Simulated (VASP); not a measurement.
Input of the run:

POSCAR:
```
C
1.0
    2.5221000000      0.0000000000      0.0000000000
   -1.2610500000      2.1842026709      0.0000000000
    0.0000000000      0.0000000000      8.2371000000
C
8
Direct
    0.6666666667      0.3333333333      0.8437500000
    0.3333333333      0.6666666667      0.3437500000
    0.6666666667      0.3333333333      0.6562500000
    0.3333333333      0.6666666667      0.1562500000
    0.0000000000      0.0000000000      0.9062500000
    0.0000000000      0.0000000000      0.4062500000
    0.0000000000      0.0000000000      0.5937500000
    0.0000000000      0.0000000000      0.0937500000
```

INCAR.step1:
```
ALGO = Normal ; EDIFF = 1E-6
ENCUT = 520 ; GGA = PE
ISIF = 2 ; ISMEAR = -1
LASPH = True ; LCHARG = True
LREAL = False ; LWAVE = False
NBANDS = 26 ; NELM = 100
PREC = Accurate ; SIGMA = 0.05
```

KPOINTS.step1:
```
k-points
0
Gamma
  12 12 4
```

INCAR.step2:
```
ALGO = Normal ; EDIFF = 1E-6
ENCUT = 520 ; GGA = PE
ICHARG = 11 ; ISIF = 2
ISMEAR = 0 ; LASPH = True
LCHARG = False ; LREAL = False
LWAVE = False ; NBANDS = 26
NELM = 100 ; PREC = Accurate
SIGMA = 0.05
```

KPOINTS.step2:
```
path GMKGALHA,LM,KH
10
line-mode
reciprocal
 0.0000000000  0.0000000000  0.0000000000  G
 0.5000000000  0.0000000000  0.0000000000  M

 0.5000000000  0.0000000000  0.0000000000  M
 0.3333333333  0.3333333333  0.0000000000  K

 0.3333333333  0.3333333333  0.0000000000  K
 0.0000000000  0.0000000000  0.0000000000  G

 0.0000000000  0.0000000000  0.0000000000  G
 0.0000000000  0.0000000000  0.5000000000  A

 0.0000000000  0.0000000000  0.5000000000  A
 0.5000000000  0.0000000000  0.5000000000  L

 0.5000000000  0.0000000000  0.5000000000  L
 0.3333333333  0.3333333333  0.5000000000  H

 0.3333333333  0.3333333333  0.5000000000  H
 0.0000000000  0.0000000000  0.5000000000  A

 0.5000000000  0.0000000000  0.5000000000  L
 0.5000000000  0.0000000000  0.0000000000  M

 0.3333333333  0.3333333333  0.0000000000  K
 0.3333333333  0.3333333333  0.5000000000  H
```

System: C, space group P6_3/mmc (No. 194), 8 atoms in the cell.

Computed with VASP: PBE, VASP PAW PBE potentials, release 64 (C), no spin polarisation, no spin-orbit coupling, 12×12×4 k mesh, 520 eV cutoff, Fermi-Dirac smearing of 0.05 eV.

Predict the main features of the band structure. The path is Γ–M–K–Γ–A–L–H–A|L–M|K–H.

The material is gapped. The gap along this path is 4.42 eV and indirect, from the valence-band top at Γ to the conduction-band bottom between Γ and M; the smallest direct gap is 5.18 eV, at Γ. At M the lowest conduction band lies only 0.04 eV higher. Two bands meet at the valence-band top at Γ: it is doubly degenerate (spin aside). The top valence band spans 5.1 eV and the lowest conduction band 2.5 eV. The direct gaps are 10.33 eV at H, 5.18 eV at Γ and 6.65 eV at A.

LDA, GGA and most meta-GGA functionals understate gaps. This is a hexagonal form of diamond, not graphite.

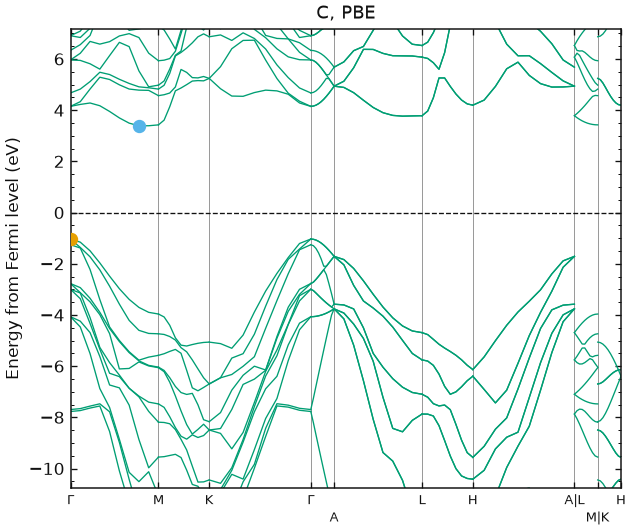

Band structure. Energies are counted from the Fermi level.

Time and hardware: the PBE band structure behind this (8 atoms in its input) took 1.7 min of wall time on one MPI rank of Intel Xeon Platinum 8259CL (Skylake/Cascade Lake). Launch command: `mpirun -np 1 vasp_std > vasp.out`. The host was shared with other jobs.
